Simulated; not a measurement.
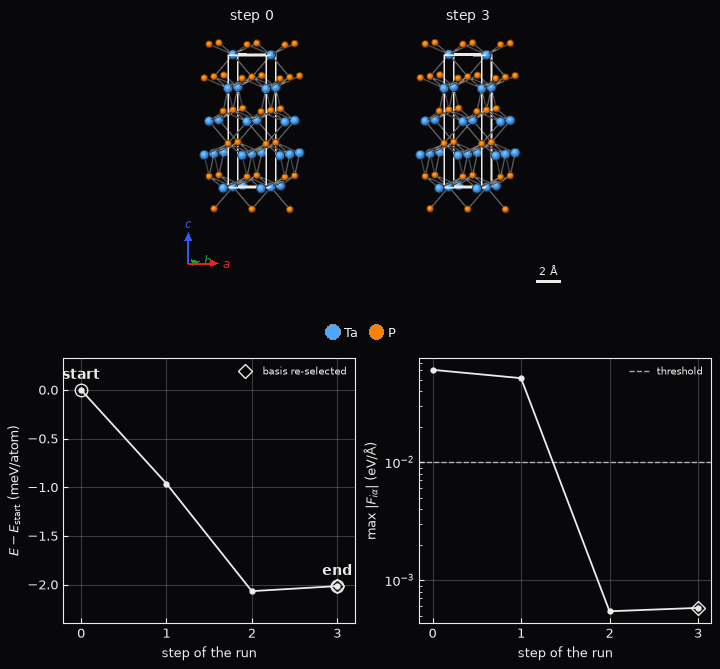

First and last geometry of a relaxation of crystalline TaP (a generated structure, set up in I4_1md), with the history of the run. Style: ball-and-stick. Shown: the conventional cell (2 times the calculation's cell), from a free direction. Lengths and directions refer to the drawn axes.

Case: As → P on all its sites, cell and atoms relaxed.

The calculation used an electronic-structure code, DFT PBEsol, scalar-relativistic, plane waves, PAW. Set-up: plane-wave cutoff 420 eV; k-point mesh 18 × 18 × 18; occupations gaussian; smearing width 0.1 eV; no spin polarisation; cell and atoms relaxed; force threshold 0.01 eV/Å; at most 60 steps.

Q: Did the run converge, and what did it change?

A: It converged. The largest moves relative to the cell, 0.004 Å, are those of Ta and P atoms. Largest moves by element: P 0.004 Å, Ta 0.004 Å. The drawn cell changes as follows: a = b 3.331 → 3.310 Å (−0.6 %), c 11.253 → 11.271 Å (+0.2 %); the volume changes by −1.1 %. Among the contacts that change: Ta–Ta 3.331 → 3.310 Å, P–Ta 2.520 → 2.509 Å, P–Ta 2.530 → 2.519 Å. The space group stays I4_1md (No. 109). After 2 accepted moves (3 points after the start) the energy has fallen by 2.0 meV per atom. Largest force component: 0.061 eV/Å at the start, 0.00058 eV/Å at the end. The pressure goes from −2.59 to −0.01 GPa. The SCF was repeated once at an unchanged geometry on a basis and grid sized afresh for the cell, which shifted the energy by 0.1 meV per atom at most. The run took 5 min on 1 thread of Arm Neoverse V2 (shared host), peak memory 0.89 GiB.

| step | E − E(0), meV/atom | largest force component, eV/Å | pressure, GPa | volume, Å³/atom | note |
| --- | --- | --- | --- | --- | --- |
| 0 | 0.00 | 0.0607 | -2.59 | 15.610 |  |
| 1 | -0.96 | 0.0516 | 1.68 | 15.338 |  |
| 2 | -2.07 | 0.0005 | 0.00 | 15.438 |  |
| 3 | -2.02 | 0.0006 | -0.01 | 15.438 | same geometry, new basis |
